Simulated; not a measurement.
The calculation's input:

```
crystal:
  lattice:
    - [3.0798983988, 0.0, 0.0]
    - [0.0, 3.0798983988, 0.0]
    - [0.0, 0.0, 2.9832741353]
  atoms:
    - { symbol: Ga, position: [0.0, 0.0, 0.0] }
    - { symbol: Ir, position: [0.5, 0.5, 0.5] }
basis:
  ecutwfc: 420
kpoints:
  mp_grid: { grid: [18, 18, 18] }
hamiltonian:
  xc: pbesol
scf:
  occupations: { method: gaussian, width: 0.1 }
output:
  forces: true
  stress: true
  eigenvalues: true
  write_density: true
  write_potential: true
  elf: true
  volumetric_format: npy
relax:
  adjacent_minimum: "off"
  f_tol: 0.008
  max_steps: 40
  cell: { stress_tol: 0.015, fix: [a, b, gamma] }
```

Run with:

```sh
dft run input.yaml --threads 1 --pin off --max-ram 2560MiB --backend cpu --events-out ev --progress --plain --runs-dir out
```

Below, planes, directions and counts refer to the conventional cell (a = 3.08 Å, b = 3.08 Å, c = 2.96 Å, α = 90.00°, β = 90.00°, γ = 90.00°).

The fields are those of the run's last geometry, not of the input's.

Space group P4/mmm; changed on purpose from its base cell (biaxial strain in the a-b plane, c and atoms relaxed: +2.0 %); computed pressure about −4 GPa in this cell; computed without spin polarisation.

These are results of an electronic-structure code, DFT PBEsol, scalar-relativistic, plane waves, PAW, not measurements.

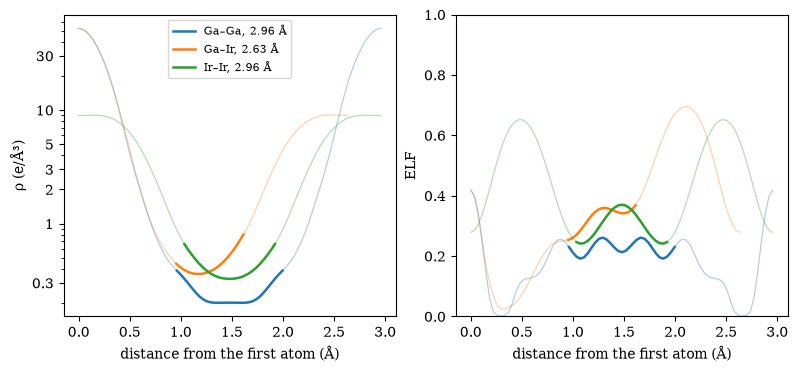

GaIr. Valence pseudo-density and ELF along straight lines between neighbouring atoms. Thin, pale parts lie inside the atomic spheres.

The density is the valence pseudo-density of a PAW calculation; it isn't the true density close to the nuclei.

### What can be read from the curves?

Ga–Ga (2.96 Å): the density is about 0.2 e/Å³ at the midpoint; the ELF is about 0.20 at the midpoint (no localised pair shows between them).
Ga–Ir (2.63 Å): the density is about 0.39 e/Å³ at the midpoint; the ELF is about 0.35 at the midpoint.
Ir–Ir (2.96 Å): the density is about 0.33 e/Å³ at the midpoint; the ELF is about 0.35 at the midpoint.

The PBEsol cell relaxation behind this (2 atoms in its input) took 43 s of wall time on one thread of Intel Xeon 6975P-C (Granite Rapids), with a peak memory of 0.62 GiB. The host was shared, so the time is rough. The program was a development build.
